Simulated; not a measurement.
The compound is CuTe2Br (space group P2_1/c, No. 14), taken as coordinates from a relaxation with the program, DFT, r2SCAN+rVV10, plane waves, PAW.

```cif
data_structure
_symmetry_space_group_name_H-M 'P 1'
_symmetry_Int_Tables_number 1
_cell_length_a 8.3527
_cell_length_b 5.0176
_cell_length_c 12.3063
_cell_angle_alpha 90.000
_cell_angle_beta 116.743
_cell_angle_gamma 90.000
_cell_volume 460.59
loop_
_atom_site_label
_atom_site_type_symbol
_atom_site_fract_x
_atom_site_fract_y
_atom_site_fract_z
_atom_site_occupancy
Cu1 Cu 0.81825 0.14881 0.24988 1
Cu2 Cu 0.18175 0.64881 0.25012 1
Cu3 Cu 0.18175 0.85119 0.75012 1
Cu4 Cu 0.81825 0.35119 0.74988 1
Te1 Te 0.72746 0.00523 0.86055 1
Te2 Te 0.58154 0.79883 0.14267 1
Te3 Te 0.58154 0.70117 0.64267 1
Te4 Te 0.41846 0.20117 0.85733 1
Te5 Te 0.27254 0.50523 0.63945 1
Te6 Te 0.27254 0.99477 0.13945 1
Te7 Te 0.72746 0.49477 0.36055 1
Te8 Te 0.41846 0.29883 0.35733 1
Br1 Br 0.90949 0.09920 0.61589 1
Br2 Br 0.90949 0.40080 0.11589 1
Br3 Br 0.09051 0.90080 0.38411 1
Br4 Br 0.09051 0.59920 0.88411 1
```

Bonds are taken as Br–Cu below 2.8 Å, Cu–Te below 2.8 Å and Te–Te below 3.2 Å. Atoms with one bond or none are removed and atoms with two bonds are replaced by edges, until no such atom is left.

What net does this leave?

The result is a binodal (3,4)-connected, two-periodic (layers) net: Te is a 3-connected node; Cu is a 4-connected node, in the ratio 2:1. Br becomes part of the edges. The layers lie parallel to (001).

```csv
node,links,point symbol,coordination sequence
Te,3,5³,3 7 12 18 23 25 31 39
Cu,4,5⁴·8²,4 10 14 16 22 30 32 32
```

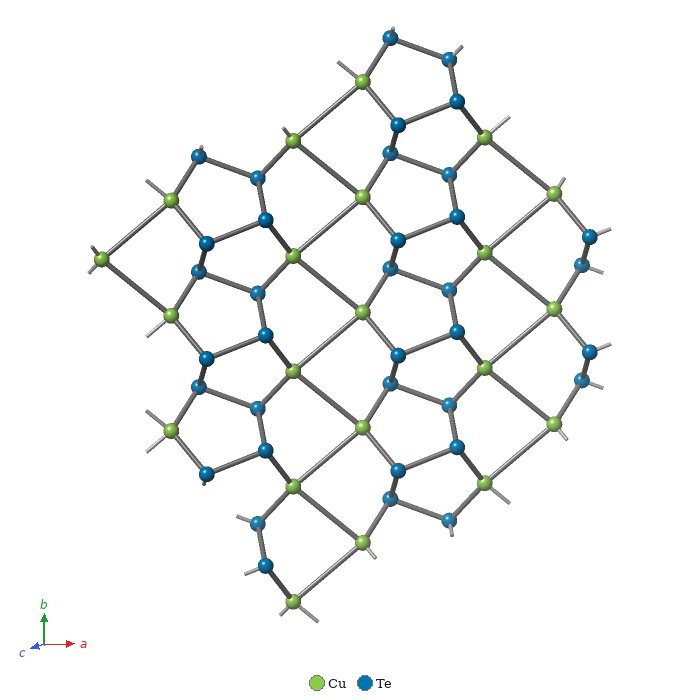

Nodes are coloured by element. One layer is drawn. Short stubs are edges that leave the cut-out.

The r2SCAN+rVV10 relaxation behind this (16 atoms in its input) needed 2.1 min of wall time on one NVIDIA H100 GPU, with 2 threads of AMD EPYC 7R13 (Zen 3). The host was shared with other jobs. The program was a development build.
